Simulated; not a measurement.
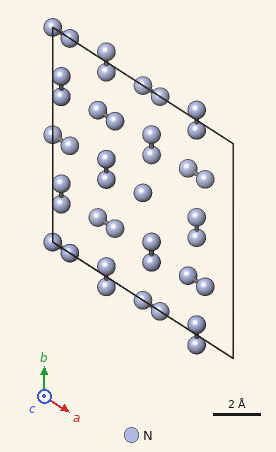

This is the input geometry for a relaxation of a defect cell of composition N (cell charge −1). The picture is a ball-and-stick view of the cell of the calculation (origin shifted), seen along the c axis.

Case: N vacancy (site f), charge -1, atoms relaxed at the host's cell.

Theory: DFT PBE+D3(BJ), scalar-relativistic, plane waves, PAW.

Input file:
```yaml
crystal:
  lattice:
    - [0.0, -8.1886406043, 5.3249595272]
    - [0.0, 8.1886406043, 5.3249595272]
    - [-8.1886406043, 0.0, -5.3249595272]
  atoms:
    - { symbol: "N", position: [0.7975642504, 0.25, 0.0475642504] }
    - { symbol: "N", position: [0.2975642504, 0.75, 0.0475642504] }
    - { symbol: "N", position: [0.5475642504, 0.5, 0.0475642504] }
    - { symbol: "N", position: [0.2975642504, 0.25, 0.5475642504] }
    - { symbol: "N", position: [0.5475642504, 0.0, 0.5475642504] }
    - { symbol: "N", position: [0.0475642504, 0.5, 0.5475642504] }
    - { symbol: "N", position: [0.7975642504, 0.75, 0.5475642504] }
    - { symbol: "N", position: [0.5, 0.2024357496, 0.2024357496] }
    - { symbol: "N", position: [0.25, 0.4524357496, 0.2024357496] }
    - { symbol: "N", position: [0.75, 0.9524357496, 0.2024357496] }
    - { symbol: "N", position: [0.0, 0.7024357496, 0.2024357496] }
    - { symbol: "N", position: [0.75, 0.4524357496, 0.7024357496] }
    - { symbol: "N", position: [0.0, 0.2024357496, 0.7024357496] }
    - { symbol: "N", position: [0.5, 0.7024357496, 0.7024357496] }
    - { symbol: "N", position: [0.25, 0.9524357496, 0.7024357496] }
    - { symbol: "N", position: [0.4524357496, 0.0, 0.4524357496] }
    - { symbol: "N", position: [0.2024357496, 0.25, 0.4524357496] }
    - { symbol: "N", position: [0.7024357496, 0.75, 0.4524357496] }
    - { symbol: "N", position: [0.9524357496, 0.5, 0.4524357496] }
    - { symbol: "N", position: [0.7024357496, 0.25, 0.9524357496] }
    - { symbol: "N", position: [0.9524357496, 0.0, 0.9524357496], spin: 2.0 }
    - { symbol: "N", position: [0.4524357496, 0.5, 0.9524357496] }
    - { symbol: "N", position: [0.2024357496, 0.75, 0.9524357496] }
    - { symbol: "N", position: [0.5, 0.2975642504, 0.2975642504] }
    - { symbol: "N", position: [0.25, 0.5475642504, 0.2975642504] }
    - { symbol: "N", position: [0.75, 0.0475642504, 0.2975642504] }
    - { symbol: "N", position: [0.0, 0.7975642504, 0.2975642504] }
    - { symbol: "N", position: [0.75, 0.5475642504, 0.7975642504] }
    - { symbol: "N", position: [0.0, 0.2975642504, 0.7975642504] }
    - { symbol: "N", position: [0.5, 0.7975642504, 0.7975642504] }
    - { symbol: "N", position: [0.25, 0.0475642504, 0.7975642504] }
  host:
    lattice:
      - [4.0943203022, 0.0, 0.0]
      - [0.0, 4.0943203022, 0.0]
      - [0.0, 0.0, 5.3249595272]
    atoms:
      - { symbol: "N", position: [0.9048714992, 0.9048714992, 0.0] }
      - { symbol: "N", position: [0.5951285008, 0.4048714992, 0.5] }
      - { symbol: "N", position: [0.0951285008, 0.0951285008, 0.0] }
      - { symbol: "N", position: [0.4048714992, 0.5951285008, 0.5] }
total_charge: -1
basis:
  ecutwfc: 420
  xc_grid: 2
kpoints:
  mp_grid: { grid: [2, 2, 2], shift: [0.5, 0.5, 0.5] }
hamiltonian:
  xc: pbe
  dispersion: d3bj
scf:
  occupations: { method: gaussian, width: 0.01 }
output:
  forces: true
  stress: false
  eigenvalues: true
  populations: true
  charged_corrections:
    defect_position: [0.04756425, 0.0, 0.04756425]
    epsilon: [[1.6577, 0.0, 0.0], [0.0, 1.6577, 0.0], [0.0, 0.0, 1.5184]]
  write_density: true
  write_potential: true
  elf: true
  volumetric_format: npy
magnetization:
  spin_polarized: true
relax:
  adjacent_minimum: "off"
  f_tol: 0.025
  max_steps: 45
```

Command:
```bash
dft run input.yaml --threads 4 --pin off --max-ram 6144MiB --backend cpu --events-out ev --progress --plain --runs-dir out
```

Q: Predict the outcome.

A: The energy falls by 61.2 meV per cell of the calculation in 7 accepted moves (10 points after the start). The largest force component goes from 0.49 to 0.018 eV/Å. The line search rejected the trial steps at points 1, 3, 9 of the run, counted from 0. N21 moves most: 0.45 Å along [−1 0 −1]. The cell doesn't change. Some distances before and after: N1–N20 1.102 → 1.107 Å.

After the run, drawn alike:

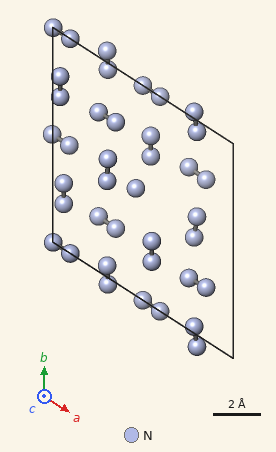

Limits of the set-up: the cell is charged, on a uniform background, and energies carry no finite-size correction.

Timing: the PBE+D3(BJ) relaxation behind this (31 atoms in its input) took 5.4 min of wall time on 4 threads of Arm Neoverse V2, with a peak memory of 1.9 GiB. The machine was shared, so the time is rough. The program was a development build.
